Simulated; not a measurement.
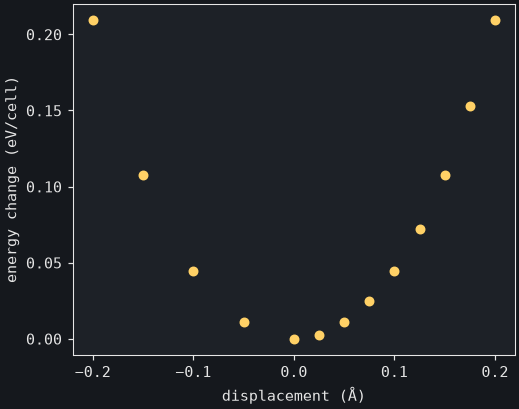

The plot gives the computed energy change against displacement for ScF₃, space group Pm-3m (No. 221).

The given structure:
```
CELL_PARAMETERS angstrom
4.01245 0.00000 0.00000
0.00000 4.01245 0.00000
0.00000 0.00000 4.01245
ATOMIC_POSITIONS crystal
Sc 0.00000 0.00000 0.00000
F 0.50000 0.00000 0.00000
F 0.00000 0.50000 0.00000
F 0.00000 0.00000 0.50000
```

Calculation: all atoms of one element of a crystal moved along a line, all else fixed, by plane-wave density functional theory with PAW datasets, free energies less that of the undisturbed cell, pressure positive in compression; scalar-relativistic. Level: LDA, no spin polarisation.

wave cutoff 420 eV; k mesh 6×6×6; occupations Gaussian; smearing width 0.05 eV; k shift (0, 0, 0) (mesh steps); start as given; moved element F; direction (−1, 0, 0) (Cartesian unit vector).

The points at displacement −0.15, −0.05, 0.1 and 0.2 follow from computed ones by symmetry.

From this curve and the settings, what does the calculation give for the force along the direction (sum over moved atoms), pressure and gap on the k mesh at the same points?

The force along the direction (sum over moved atoms) falls from 2.50 eV/Å at displacement −0.200 Å to −2.50 eV/Å at 0.200 Å, and changes sign near 0.000 Å. The pressure goes from −0.609 GPa at displacement −0.200 Å to −0.609 GPa at 0.200 Å, not monotonically, with a low of −2.972 GPa at 0.000 Å. The gap on the k mesh stays open and runs from 6.273 eV at displacement −0.200 Å to 6.273 eV at 0.200 Å, with its least value, 6.214 eV, at 0.000 Å.

```csv
displacement (Å),force along the direction (sum over moved atoms) (eV/Å),pressure (GPa),gap on the k mesh (eV)
-0.200,2.50,-0.609,6.273
-0.150,1.61,-1.682,6.248
-0.100,0.94,-2.411,6.230
-0.050,0.43,-2.834,6.218
0.000,0.00,-2.972,6.214
0.025,-0.21,-2.937,6.215
0.050,-0.43,-2.834,6.218
0.075,-0.68,-2.659,6.223
0.100,-0.94,-2.411,6.230
0.125,-1.25,-2.087,6.238
0.150,-1.61,-1.682,6.248
0.175,-2.02,-1.191,6.260
0.200,-2.50,-0.609,6.273
```

Caveats: reference crystal is not relaxed.

Run times: 9 of the runs behind this (LDA single point; inputs of 4 atoms) needed 1.6 to 8.8 s of wall time each (median 5.3 s), on one thread of Arm Neoverse V1 or Arm Neoverse V2. Launch command: `dft run input.yaml --threads 1 --pin off --max-ram 2560MiB --backend cpu --events-out ev --progress --plain --runs-dir out`. The hosts were shared, so the times are rough. The program was a development build.
